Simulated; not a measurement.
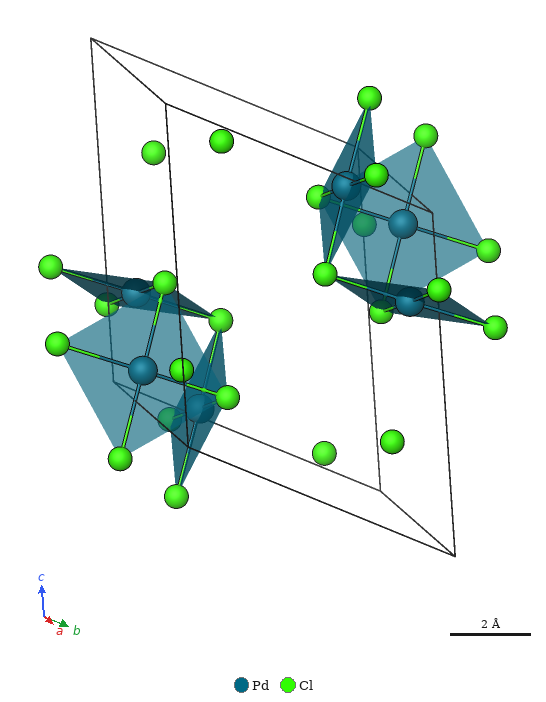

Figure 1. The structure as given in the input (polyhedral view of the cell of the calculation, seen slightly off an axis; polyhedra are completed across the faces of the cell).

# Run report: PdCl₂, geometry relaxation (part 1 of 2)

The run: geometry relaxation of PdCl₂ (R-3, 18 atoms in the cell). Method and program: DFT PBE, scalar-relativistic, plane waves, PAW, no spin polarisation.

The structure derives from a Materials Project entry. It belongs to a series of runs on one base structure; here: structure listed in a database for this formula (R-3, No. 148).

**Input file**
```yaml
crystal:
  lattice:
    - [7.0483806687, 4.0693844765, 3.1509104208]
    - [-7.0483806687, 4.0693844765, 3.1509104208]
    - [0.0, -8.1387689529, 3.1509104208]
  atoms:
    - { symbol: Pd, position: [0.7026605206, 0.9647680708, 0.8998660124] }
    - { symbol: Pd, position: [0.9647680708, 0.8998660124, 0.7026605206] }
    - { symbol: Pd, position: [0.8998660124, 0.7026605206, 0.9647680708] }
    - { symbol: Pd, position: [0.2973394794, 0.0352319292, 0.1001339876] }
    - { symbol: Pd, position: [0.0352319292, 0.1001339876, 0.2973394794] }
    - { symbol: Pd, position: [0.1001339876, 0.2973394794, 0.0352319292] }
    - { symbol: Cl, position: [0.7405701151, 0.0645036368, 0.195435565] }
    - { symbol: Cl, position: [0.0645036368, 0.195435565, 0.7405701151] }
    - { symbol: Cl, position: [0.195435565, 0.7405701151, 0.0645036368] }
    - { symbol: Cl, position: [0.2594298849, 0.9354963632, 0.804564435] }
    - { symbol: Cl, position: [0.9354963632, 0.804564435, 0.2594298849] }
    - { symbol: Cl, position: [0.804564435, 0.2594298849, 0.9354963632] }
    - { symbol: Cl, position: [0.1334353546, 0.392710897, 0.3287025793] }
    - { symbol: Cl, position: [0.3287025793, 0.1334353546, 0.392710897] }
    - { symbol: Cl, position: [0.392710897, 0.3287025793, 0.1334353546] }
    - { symbol: Cl, position: [0.8665646454, 0.607289103, 0.6712974207] }
    - { symbol: Cl, position: [0.6712974207, 0.8665646454, 0.607289103] }
    - { symbol: Cl, position: [0.607289103, 0.6712974207, 0.8665646454] }
basis:
  ecutwfc: 420
kpoints:
  mp_grid: { grid: [6, 6, 6] }
hamiltonian:
  xc: pbe
scf:
  occupations: { method: gaussian, width: 0.02 }
output:
  forces: true
  stress: true
  eigenvalues: true
  write_density: true
  write_potential: true
  elf: true
  volumetric_format: npy
relax:
  adjacent_minimum: "off"
  f_tol: 0.01
  max_steps: 80
  cell: { stress_tol: 0.05 }
```

Machine: 4 threads of Intel Xeon (Granite Rapids), 176 GiB of memory available, shared host.

Command:
```bash
dft run input.yaml --threads 4 --pin off --max-ram 10240MiB --backend cpu --events-out ev --progress --plain --runs-dir out
```

**Log**
```
Engine: dft, x86_64-unknown-linux-gnu
Pseudopotentials: kind: paw
Pseudopotential: Pd, paw, valence charge 18, recommended cutoff 420 eV (normal), Pd.paw
Pseudopotential: Cl, paw, valence charge 7, recommended cutoff 420 eV (normal), Cl.paw
Functional definition: PBE
  parameter kappa = 0.804
  parameter beta = 0.06672455060314922
  exchange = pbe_x(kappa = kappa, mu = beta*pi^2/3)
  correlation = pbe_c(beta = beta)
Crystal: 18 atoms, lattice volume = 542.257 Å³
Basis set: ecut = 420 eV, 10685 PW (Γ), exchange–correlation on 120×120×120 points (8 copies of the dense FFT grid, shifted against one another)
Bands: 116, of which v1, the nominal top of the filled ones, is band 96 counted from 1 (95 counted from 0)
Symmetry: 6 space group operations
Space group: R-3 (ITA 148), of the structure as read, at distance tolerance 8.2e-5 Å
k-points: 40 of 216
Non-local potential: Pd, projectors of the file, l = 0: 2, l = 1: 2, l = 2: 2, l = 3: 1
Non-local potential: Cl, projectors of the file, l = 0: 2, l = 1: 2, l = 2: 2
PAW form: soft (Blöchl's): semilocal exchange-correlation on the pseudo side does not see the compensation charge
PAW one-centre angular grid: Pd, 590 points (default); XC on 64 Gauss nodes
PAW one-centre angular grid: Cl, 110 points (default); XC on 64 Gauss nodes
Initial density: superposition of atomic densities (neutral atoms: chi_scale 0, normalization atom), corrected by the library's trained network
Initial wavefunctions: pseudopotential atomic-orbital guess
Functional: x = pbe(κ = 0.804, μ = 0.2195149727645171), c = pbe(β = 0.06672455060314922)
SCF iter   1: F=—  HF=-54800.164604 eV  |F-HF|=—  |Δ(HF+E_count)|=         —  Δρ=1.90e-3  dr2=3.06e-2  ethr=1.77e-3  ⟨swp⟩=6.2  Hψ=18871  notcnv=0  defer=149
preconditioner: auto → Resta (q_TF=auto, 2.295 Å⁻¹)  ε∞=4.9  [insulator: Δε(μ)=1.464 eV  Ē_g=9.700 eV  σ=0.020 eV  W_gap=1.00  n_scr=110 (ndim 8)  ℏωp=19.1 eV  f_vac=0.307  D(μ)=0.00/eV (n_scr^D=0)  ε∞_Penn≈4.9]
SCF iter   2: F=—  HF=-54800.163347 eV  |F-HF|=—  |Δ(HF+E_count)|=   1.26e-3  Δρ=1.05e-3  dr2=6.42e-3  ethr=1.59e-5  ⟨swp⟩=2.1  Hψ=7592  notcnv=0  defer=560
SCF iter   3: F=—  HF=-54800.163725 eV  |F-HF|=—  |Δ(HF+E_count)|=   3.78e-4  Δρ=6.29e-4  dr2=3.26e-3  ethr=3.34e-6  ⟨swp⟩=2.0  Hψ=6720  notcnv=0  defer=560
SCF iter   4: F=—  HF=-54800.163425 eV  |F-HF|=—  |Δ(HF+E_count)|=   3.01e-4  Δρ=1.59e-4  dr2=2.13e-4  ethr=1.70e-6  ⟨swp⟩=2.1  Hψ=6091  notcnv=0  defer=560
SCF iter   5: F=—  HF=-54800.163522 eV  |F-HF|=—  |Δ(HF+E_count)|=   9.70e-5  Δρ=6.42e-5  dr2=3.19e-5  ethr=1.11e-7  ⟨swp⟩=2.0  Hψ=6480  notcnv=0  defer=560
SCF iter   6: F=—  HF=-54800.162662 eV  |F-HF|=—  |Δ(HF+E_count)|=   8.60e-4  Δρ=1.84e-5  dr2=2.96e-6  ethr=1.66e-8  ⟨swp⟩=2.0  Hψ=6474  notcnv=0  defer=560
SCF iter   7: F=—  HF=-54800.162664 eV  |F-HF|=—  |Δ(HF+E_count)|=   2.41e-6  Δρ=4.80e-6  dr2=2.83e-7  ethr=1.54e-9  ⟨swp⟩=2.0  Hψ=6480  notcnv=0  defer=560
SCF iter   8: F=-54800.162664 eV  HF=-54800.162664 eV  |F-HF|=3.23e-8  |Δ(HF+E_count)|=   1.69e-7  Δρ=2.79e-6  dr2=8.26e-8  ethr=5.21e-11  ⟨swp⟩=16.0  Hψ=34663  notcnv=0
SCF 1 converged in 8 iterations: F = -54800.162664 eV  dr2 = 8.26e-8
  greatest PAW one-centre occupation: 0.999 electrons in one spin orbital (limit 2), on the Pd atom at site 5 (counted from 0), in its partial waves of l = 0
relax step   1: F+E_penalty+E_count = -54800.16266439 eV  Δ(F+E_penalty+E_count) = +0.000e0 eV  max|allowed force component| = 2.546e-3 eV/Å  Δτ_max = 0.0000 Å  P = +0.000 GPa  Ω = 542.257 Å³  (8 SCF iters, dr2 threshold 1.00e-7 eV, accepted)
Initial density: handed on by an earlier stage of this run
Initial wavefunctions: pseudopotential atomic-orbital guess (no wavefunctions were taken with the density)
iter 1 solved again at ethr=4.66e-7 eV; its pass at ethr=3.10e-3 eV (dr2=8.94e-4 eV) is discarded
SCF iter   1: F=—  HF=-54800.163542 eV  |F-HF|=—  |Δ(HF+E_count)|=         —  Δρ=2.85e-6  dr2=8.34e-8  ethr=4.66e-7  ⟨swp⟩=4.0  Hψ=32115  notcnv=0
eigensolver tolerance schedule: the retry pair's looser diagonalisation over-reported the residual by 10722.80 of it (diagonalisation noise at an unbounded share of the residual, at the tolerance the schedule requests for it); recorded, not acted on — ethr = c·dr2/N_el stays at c = 1.0e-1
preconditioner: auto → Resta (q_TF=auto, 2.295 Å⁻¹)  ε∞=4.9  [insulator: Δε(μ)=1.474 eV  Ē_g=9.703 eV  σ=0.020 eV  W_gap=1.00  n_scr=110 (ndim 8)  ℏωp=19.1 eV  f_vac=0.306  D(μ)=0.00/eV (n_scr^D=0)  ε∞_Penn≈4.9]
SCF iter   2: F=—  HF=-54800.162664 eV  |F-HF|=—  |Δ(HF+E_count)|=   8.77e-4  Δρ=1.07e-6  dr2=1.70e-8  ethr=4.34e-11  ⟨swp⟩=3.0  Hψ=10453  notcnv=0
SCF iter   3: F=—  HF=-54800.162664 eV  |F-HF|=—  |Δ(HF+E_count)|=   6.75e-9  Δρ=6.86e-7  dr2=7.02e-9  ethr=8.85e-12  ⟨swp⟩=2.0  Hψ=5012  notcnv=0
SCF iter   4: F=—  HF=-54800.162664 eV  |F-HF|=—  |Δ(HF+E_count)|=   5.15e-9  Δρ=7.72e-7  dr2=4.66e-9  ethr=3.65e-12  ⟨swp⟩=2.0  Hψ=6938  notcnv=0
SCF iter   5: F=-54800.162664 eV  HF=-54800.162664 eV  |F-HF|=0.00e0  |Δ(HF+E_count)|=  5.09e-10  Δρ=1.07e-7  dr2=9.01e-11  ethr=1.00e-12  ⟨swp⟩=5.8  Hψ=24920  notcnv=0
SCF 2 converged in 5 iterations: F = -54800.162664 eV  dr2 = 9.01e-11
  greatest PAW one-centre occupation: 0.999 electrons in one spin orbital (limit 2), on the Pd atom at site 4 (counted from 0), in its partial waves of l = 0
relax step   2: F+E_penalty+E_count = -54800.16266443 eV  Δ(F+E_penalty+E_count) = -4.059e-8 eV  max|allowed force component| = 2.522e-3 eV/Å  Δτ_max = 0.0000 Å  P = +0.000 GPa  Ω = 542.257 Å³  stress off target by 2.32e-3 GPa  SCF on the basis re-selected at this cell (its energy is not comparable with the rows above)  (5 SCF iters)
```

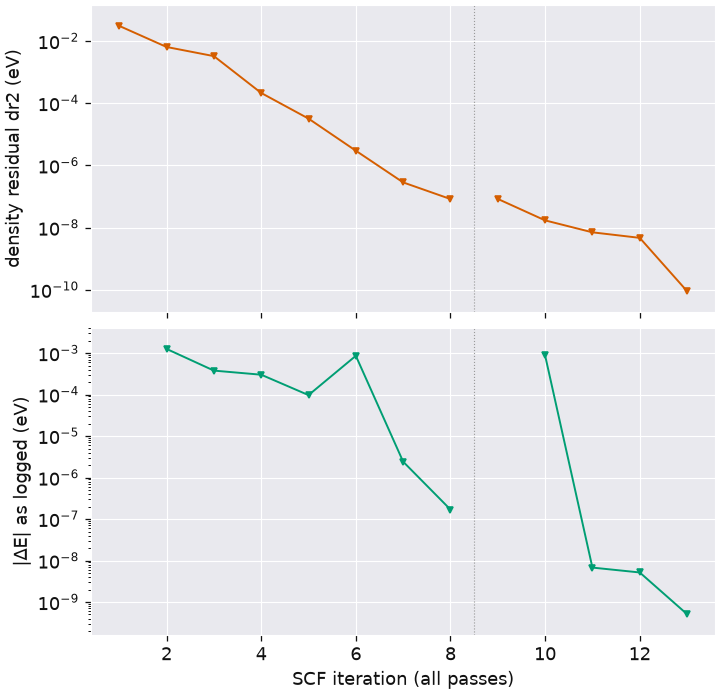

Figure 2. Convergence of the self-consistent field: density residual dr2 and size of the energy change against the SCF iteration. The dotted lines part the SCF passes of the relaxation: geometry steps, rejected trials and re-solves on a re-selected basis. The passes take 8 and 5 iterations.

```
basis re-selected at this cell: Δ(F+E_penalty+E_count) = -4.059e-8 eV, ΔP = -0.000 GPa vs the last step (what re-selecting the basis moved, of the pressure what is left beyond the Pulay correction that the steps carried, after the strain that the cell walked since its last selection, with what the two solves' SCF thresholds leave and, on support functions, any second-order correction that the steps lacked; it is no measure of the basis error at this ecutwfc). This SCF's stress stands 2.32e-3 GPa from its target on what of the cell is left free (relax.cell.stress_tol is 5.00e-2 GPa) and its largest allowed force component is 2.52e-3 eV/Å (relax.f_tol is 1.00e-2 eV/Å): within both
SCF converged after 5 iterations
Free energy (F): -54800.162664 eV
Harris-Foulkes:  -54800.162664 eV  (|F-HF|=0.00e0)
Internal energy: -54800.162664 eV  (E = F + TS)
E sigma→0 (E₀):  -54800.162664 eV
Fermi energy:    3.083819 eV
--- Per-component energies (eV) ---
  E_band       = -2954.853638
  E_kinetic    = 4995.859905
  E_local      = -33133.088976  (includes V_loc(G=0)·N_el)
  E_nonlocal   = 1650.106084
  E_hartree    = 14092.260241
  E_xc         = -2283.667096
  E_vxc        = -2715.333331  (∫ρ·V_xc dr)
  E_paw        = -30412.198691  (= ΣΔE_a)
  E_vpaw       = -1936.920725  (= ΣTr[D̂ρ^β])
  E_aug_tail   = 0.002364  (compensation charges beyond the density's cutoff)
  E_ewald      = -9709.436495
  E_smearing   = -0.000000  (= −TS)
  E_closure    = 0.000000  (closes the sum)
  Σ components = -54800.162664   (vs F -54800.162664, Δ=0.00e0)
--- Forces (eV/Å), atoms counted from 1 ---
  atom   1  Pd    -0.00123135     0.00064381     0.00252210
  atom   2  Pd     0.00117323     0.00074448     0.00252210
  atom   3  Pd     0.00005812    -0.00138828     0.00252210
  atom   4  Pd     0.00123135    -0.00064381    -0.00252210
  atom   5  Pd    -0.00117323    -0.00074448    -0.00252210
  atom   6  Pd    -0.00005812     0.00138828    -0.00252210
  atom   7  Cl     0.00049339    -0.00019450     0.00057652
  atom   8  Cl    -0.00041513    -0.00033004     0.00057652
  atom   9  Cl    -0.00007826     0.00052453     0.00057652
  atom  10  Cl    -0.00049339     0.00019450    -0.00057652
  atom  11  Cl     0.00041513     0.00033004    -0.00057652
  atom  12  Cl     0.00007826    -0.00052453    -0.00057652
  atom  13  Cl     0.00143276     0.00086236     0.00189902
  atom  14  Cl    -0.00146321     0.00080963     0.00189902
  atom  15  Cl     0.00003045    -0.00167199     0.00189902
  atom  16  Cl    -0.00143276    -0.00086236    -0.00189902
  atom  17  Cl     0.00146321    -0.00080963    -0.00189902
  atom  18  Cl    -0.00003045     0.00167199    -0.00189902
  max |Σ_I F_I| component: 5.78e-18 eV/Å
--- Stress (GPa, compression-positive) ---
       -0.001017       0.000000      -0.000000
       -0.000000      -0.001017       0.000000
       -0.000000       0.000000       0.002321
  P = ⅓ Tr σ = 0.0001 GPa (0.001 kbar)
--- Band table (eV; the first three rows and the last of 40) ---
  k-point 0: bands = ["-81.2570", "-81.2559", "-81.2559", "-81.2559", "-81.2553", "-81.2553", "-47.2756", "-47.2756", "-47.2753", "-47.2689", "-47.2689", "-47.2687", "-47.2670", "-47.2668", "-47.2668", "-47.2603", "-47.2600", "-47.2600", "-46.4369", "-46.4247", "-46.4245", "-46.4245", "-46.4187", "-46.4187", "-12.7450", "-12.3561", "-12.3561", "-12.3367", "-12.1390", "-12.1390", "-12.0067", "-11.9975", "-11.9975", "-11.9840", "-11.9514", "-11.9514", "-2.5601", "-2.5601", "-2.3508", "-2.3419", "-2.3419", "-2.3171", "-2.2551", "-2.2551", "-2.2322", "-2.1688", "-2.1603", "-1.7369", "-1.7369", "-1.6173", "-1.6037", "-1.6037", "-1.0021", "-1.0021", "-0.9834", "-0.9834", "-0.9656", "-0.9242", "-0.8068", "-0.7272", "-0.7272", "-0.2402", "-0.2402", "-0.2139", "-0.1764", "-0.1764", "0.4659", "0.6998", "0.6998", "0.7017", "0.9735", "0.9735", "0.9887", "1.1717", "1.1717", "1.1730", "1.1953", "1.2600", "1.2600", "1.3046", "1.3046", "1.3298", "1.7868", "1.7868", "1.8219", "1.9047", "1.9047", "2.0311", "2.0311", "2.0388", "2.0447", "2.0447", "2.1653", "2.1782", "2.1782", "2.3260", "3.8651", "3.8766", "3.8766", "4.0556", "4.0720", "4.0720", "6.7598", "7.2185", "8.7063", "9.0218", "9.0218", "9.6238", "9.6756", "9.7238", "9.7238", "10.0431", "10.0431", "10.3409", "10.3409", "10.3450"]
```

Timing: the PBE cell relaxation behind this (18 atoms in its input) took 74 s of wall time on 4 threads of Intel Xeon 6975P-C (Granite Rapids). The machine was shared, and the program was a development build.
